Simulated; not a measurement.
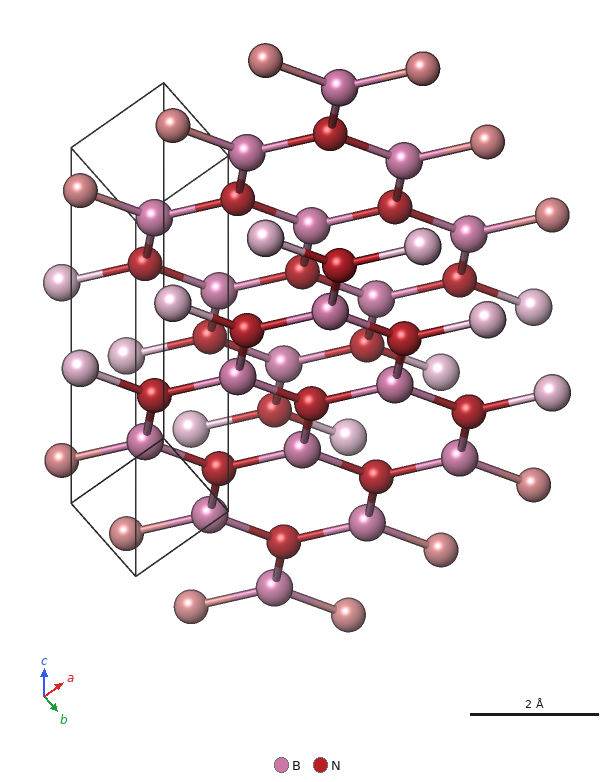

Figure 1. The input geometry (ball-and-stick view of the cell of the calculation, repeated 3 × 3 × 1, seen at an oblique angle; neighbours outside the cell are drawn fainter). Near neighbours in the crystal (not all of them lie inside the picture): B has 3 N at 1.43 Å; N has 3 B at 1.43 Å.

# Band-structure calculation, with input and output: BN

BN (4 atoms in the cell), computed with DFT, PBE, plane waves, PAW, no spin polarisation.

The structure derives from an entry of the Crystallography Open Database. The geometry comes from this level: r2scan-rvv10 (a point of a series of strains). It belongs to a series of runs on one base structure; here: hydrostatic strain -0.9%.

Log
```
scf.n_extra_bands = 5 over 8 filled bands (N_el = 16.0): the run solves 13 bands
Engine: dft, aarch64-unknown-linux-gnu
Pseudopotentials: kind: paw
Pseudopotential: B, paw, valence charge 3, recommended cutoff 420 eV (normal), B.paw
Pseudopotential: N, paw, valence charge 5, recommended cutoff 420 eV (normal), N.paw
Functional definition: PBE
  parameter kappa = 0.804
  parameter beta = 0.06672455060314922
  exchange = pbe_x(kappa = kappa, mu = beta*pi^2/3)
  correlation = pbe_c(beta = beta)
Crystal: 4 atoms, lattice volume = 34.361 Å³
Basis set: ecut = 420 eV, 639 PW (Γ), exchange–correlation on 36×36×90 points (8 copies of the dense FFT grid, shifted against one another)
Bands: 13, of which v1, the nominal top of the filled ones, is band 8 counted from 1 (7 counted from 0)
Symmetry: 24 space group operations
Space group: P63/mmc (ITA 194), of the structure as read, at distance tolerance 3.3e-5 Å
k-points: 57 of 576
Non-local potential: B, projectors of the file, l = 0: 2, l = 1: 2, l = 2: 1
Non-local potential: N, projectors of the file, l = 0: 2, l = 1: 2, l = 2: 1
PAW form: soft (Blöchl's): semilocal exchange-correlation on the pseudo side does not see the compensation charge
PAW one-centre angular grid: B, 110 points (default); XC on 64 Gauss nodes
PAW one-centre angular grid: N, 110 points (default); XC on 64 Gauss nodes
Initial density: superposition of atomic densities (neutral atoms: chi_scale 0, normalization atom), corrected by the library's trained network
Initial wavefunctions: pseudopotential atomic-orbital guess
Functional: x = pbe(κ = 0.804, μ = 0.2195149727645171), c = pbe(β = 0.06672455060314922)
SCF iter   1: F=—  HF=-1084.740122 eV  |F-HF|=—  |Δ(HF+E_count)|=         —  Δρ=1.51e-3  dr2=2.43e-4  ethr=1.77e-3  ⟨swp⟩=6.2  Hψ=4501  notcnv=0
preconditioner: auto → none  [insulator: Δε(μ)=4.282 eV  Ē_g=16.918 eV  σ=0.020 eV  W_gap=1.00  n_scr=4 (ndim 8)  ℏωp=25.3 eV  f_vac=0.015  D(μ)=0.00/eV (n_scr^D=0)  ε∞_Penn≈3.2]
SCF iter   2: F=—  HF=-1084.741177 eV  |F-HF|=—  |Δ(HF+E_count)|=   1.05e-3  Δρ=7.61e-4  dr2=4.67e-5  ethr=1.52e-6  ⟨swp⟩=2.1  Hψ=1818  notcnv=0  defer=42
SCF iter   3: F=—  HF=-1084.741562 eV  |F-HF|=—  |Δ(HF+E_count)|=   3.85e-4  Δρ=2.34e-4  dr2=1.25e-5  ethr=2.92e-7  ⟨swp⟩=2.0  Hψ=1287  notcnv=0  defer=42
SCF iter   4: F=—  HF=-1084.741566 eV  |F-HF|=—  |Δ(HF+E_count)|=   3.15e-6  Δρ=4.96e-5  dr2=2.49e-7  ethr=7.78e-8  ⟨swp⟩=2.0  Hψ=1063  notcnv=0  defer=42
iter 5 did not close the SCF: its close was put off for the readings that it lacked (scf_convergence_deferred on its scf_iter line)
SCF iter   5: F=-1084.741567 eV  HF=-1084.741567 eV  |F-HF|=1.39e-8  |Δ(HF+E_count)|=   1.72e-6  Δρ=7.17e-6  dr2=1.08e-8  ethr=1.55e-9  ⟨swp⟩=2.1  Hψ=1135  notcnv=0  defer=42
SCF iter   6: F=-1084.741567 eV  HF=-1084.741567 eV  |F-HF|=9.45e-10  |Δ(HF+E_count)|=   1.83e-8  Δρ=1.05e-6  dr2=1.75e-10  ethr=6.75e-11  ⟨swp⟩=5.1  Hψ=3148  notcnv=0
SCF 1 converged in 6 iterations: F = -1084.741567 eV  dr2 = 1.75e-10
  greatest PAW one-centre occupation: 0.801 electrons in one spin orbital (limit 2), on the N atom at site 3 (counted from 0), in its partial waves of l = 0
```

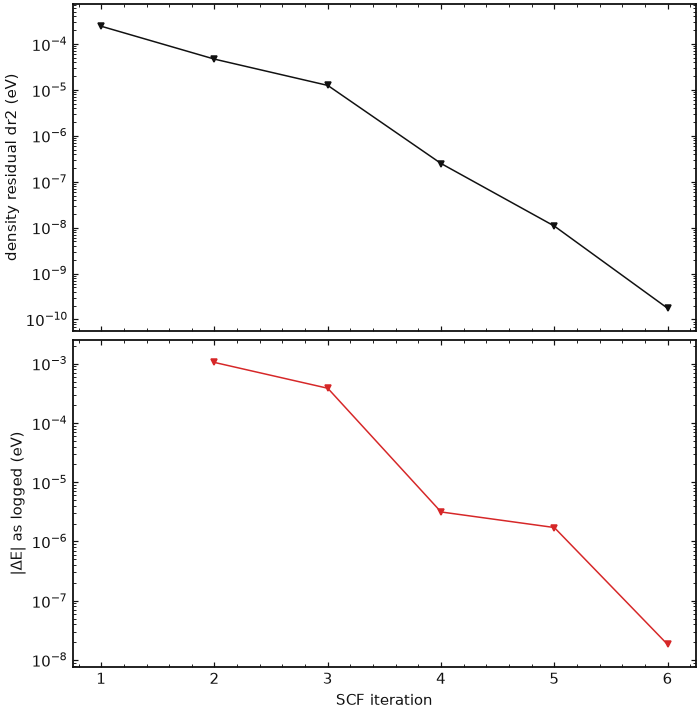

Figure 2. Convergence of the self-consistent field: density residual dr2 and size of the energy change against the SCF iteration. The residual falls at every step.

```
NSCF: frozen V_eff on 8 k-points
SCF converged after 6 iterations
Free energy (F): -1084.741567 eV
Harris-Foulkes:  -1084.741567 eV  (|F-HF|=9.45e-10)
Internal energy: -1084.741567 eV  (E = F + TS)
E sigma→0 (E₀):  -1084.741567 eV
Fermi energy:    7.398698 eV
--- Per-component energies (eV) ---
  E_band       = -31.466527
  E_kinetic    = 370.330602
  E_local      = -672.695398  (includes V_loc(G=0)·N_el)
  E_nonlocal   = 116.403801
  E_hartree    = 215.301801
  E_xc         = -185.311419
  E_vxc        = -229.972263  (∫ρ·V_xc dr)
  E_paw        = -414.043583  (= ΣΔE_a)
  E_vpaw       = -46.137229  (= ΣTr[D̂ρ^β])
  E_aug_tail   = 0.000198  (compensation charges beyond the density's cutoff)
  E_ewald      = -514.727569
  E_smearing   = -0.000000  (= −TS)
  E_closure    = -0.000000  (closes the sum)
  Σ components = -1084.741567   (vs F -1084.741567, Δ=0.00e0)
--- Forces (eV/Å), atoms counted from 1 ---
  atom   1  B     -0.00000000    -0.00000000    -0.00000000
  atom   2  B      0.00000000     0.00000000     0.00000000
  atom   3  N      0.00000000     0.00000000     0.00000000
  atom   4  N     -0.00000000    -0.00000000    -0.00000000
  max |Σ_I F_I| component: 7.40e-17 eV/Å
--- Stress (GPa, compression-positive) ---
       16.168177       0.000000       0.000000
        0.000000      16.168177       0.000000
        0.000000       0.000000       4.094322
  P = ⅓ Tr σ = 12.1436 GPa (121.436 kbar)
--- Band table (eV; the first three rows and the last of 57) ---
  k-point 0: bands = ["-12.7882", "-12.4312", "-1.2667", "1.1253", "3.9352", "3.9352", "3.9811", "3.9811", "10.6699", "15.9858", "17.0599", "17.0599", "17.2086"]
  k-point 1: bands = ["-12.7393", "-12.4872", "-0.9771", "0.6879", "3.9419", "3.9419", "3.9741", "3.9741", "11.4330", "15.1007", "17.0808", "17.0808", "17.1857"]
  k-point 2: bands = ["-12.6165", "-12.6165", "-0.2122", "-0.2122", "3.9583", "3.9583", "3.9583", "3.9583", "13.2237", "13.2237", "17.1328", "17.1328", "17.1328"]
  k-point 56: bands = ["-8.8190", "-8.8190", "-2.8463", "-2.8463", "-1.9591", "-1.9591", "5.2257", "5.2257", "9.9454", "9.9454", "17.3410", "17.3410", "19.5235"]
```

File bands.tsv
```
# k_distance	band_0	band_1	band_2	band_3	band_4	band_5	band_6	band_7	band_8	band_9	band_10	band_11	band_12
# fermi_ev = 7.398698
# lock_threshold_ev = 1e-6
# [0, 0, 0] at k_distance = 0.000000
# [0.5, 0, 0] at k_distance = 1.464172
# [0.3333333333, 0.3333333333, 0] at k_distance = 2.309512
# [0, 0, 0.5] at k_distance = 4.068670
# [0.5, 0, 0.5] at k_distance = 5.532841
# [0.3333333333, 0.3333333333, 0.5] at k_distance = 6.378181
# [0.302083, 0.302083, 0] at k_distance = 6.889415
# [0, 0.5, 0] at k_distance = 7.667705
# levels_relative_to = fermi_ev
# free_energy_ev = -1084.741567
# largest_residual_norms_ev = 3.578e-4 4.311e-4 4.322e-4 5.756e-4 4.708e-4 4.668e-4 4.558e-4 7.010e-4 6.194e-4 7.593e-4 8.823e-4 1.060e-3 1.404e-3
0.000000	-20.186907	-19.829946	-8.665415	-6.273424	-3.463456	-3.463456	-3.417570	-3.417570	3.271201	8.587140	9.661230	9.661230	9.809914
1.464172	-16.870248	-16.785371	-11.201112	-11.128412	-6.370695	-6.291024	-3.724048	-2.572125	2.124945	3.672559	7.685858	8.121033	10.799179
2.309512	-16.218045	-16.218045	-10.339667	-10.147756	-9.347691	-9.347691	-2.277396	-2.277396	2.816482	2.816482	8.622325	11.349699	11.349699
4.068670	-20.015240	-20.015240	-7.610919	-7.610919	-3.440388	-3.440388	-3.440388	-3.440388	5.825020	5.825020	9.734112	9.734112	9.734112
5.532841	-16.827356	-16.827356	-11.173963	-11.173963	-6.330578	-6.330578	-3.121295	-3.121295	2.629662	2.629662	8.109430	8.109430	11.744145
6.378181	-16.217721	-16.217721	-10.244995	-10.244995	-9.357839	-9.357839	-2.172987	-2.172987	2.546699	2.546699	9.942298	9.942298	12.124829
6.889415	-16.351397	-16.289548	-10.366449	-10.226731	-9.078752	-9.056908	-2.737778	-2.114079	2.734573	3.130445	8.892256	10.528851	11.747429
7.667705	-16.870248	-16.785371	-11.201112	-11.128412	-6.370695	-6.291024	-3.724048	-2.572125	2.124945	3.672559	7.685858	8.121033	10.799179
```

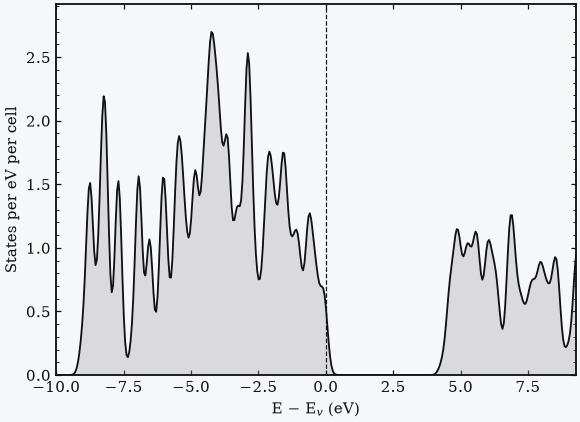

Figure 3. Density of states (the curve is built from the levels of the k mesh with Gaussians 0.3 eV wide, which also blur the band edges), with energies from the valence-band top. There is a gap of 4.28 eV on the k-point mesh. Small ripples come from the finite k-point mesh.

The run was set up as follows.

The input
```yaml
crystal:
  lattice:
    - [2.4775772443, 0.0, 0.0]
    - [-1.2387886221, 2.1456448334, 0.0]
    - [0.0, 0.0, 6.4636186877]
  atoms:
    - { symbol: B, position: [0.3333333333, 0.6666666667, 0.25] }
    - { symbol: B, position: [0.6666666667, 0.3333333333, 0.75] }
    - { symbol: "N", position: [0.3333333333, 0.6666666667, 0.75] }
    - { symbol: "N", position: [0.6666666667, 0.3333333333, 0.25] }
kpoints:
  mp_grid: { grid: [12, 12, 4] }
  band_path:
    path:
      - [0.0, 0.0, 0.0]
      - [0.5, 0.0, 0.0]
      - [0.3333333333, 0.3333333333, 0.0]
      - [0.0, 0.0, 0.5]
      - [0.5, 0.0, 0.5]
      - [0.3333333333, 0.3333333333, 0.5]
      - [0.302083, 0.302083, 0.0]
      - [0.0, 0.5, 0.0]
    npoints: 1
hamiltonian:
  xc: pbe
scf:
  occupations: { method: fermi_dirac, width: 0.02 }
  n_extra_bands: 5
output:
  forces: true
  stress: true
  eigenvalues: true
```

Launch command:
```bash
dft run input.yaml --threads 4 --pin off --max-ram 3686MiB --backend cpu --events-out ev --progress --plain --runs-dir out
```

Summary

```json
{"quantity": "outcome", "value": "converged"}
{"quantity": "space group (tolerance 0.01 Å)", "value": "P6₃/mmc (194)"}
{"quantity": "electrons treated", "value": "16"}
{"quantity": "free energy", "value": "−1084.7416 eV"}
{"quantity": "Fermi energy", "value": "7.399 eV"}
{"quantity": "gap on the k-point mesh", "value": "4.28 eV"}
{"quantity": "pressure", "value": "12.14 GPa"}
{"quantity": "largest force (length of the vector)", "value": "under 0.001 eV/Å"}
{"quantity": "hardware", "value": "4 threads of Arm Neoverse N1, 16 GiB of memory available, shared host"}
{"quantity": "wall time", "value": "1 s (CPU time 3.3 s)"}
{"quantity": "peak memory", "value": "0.3 GiB"}
```
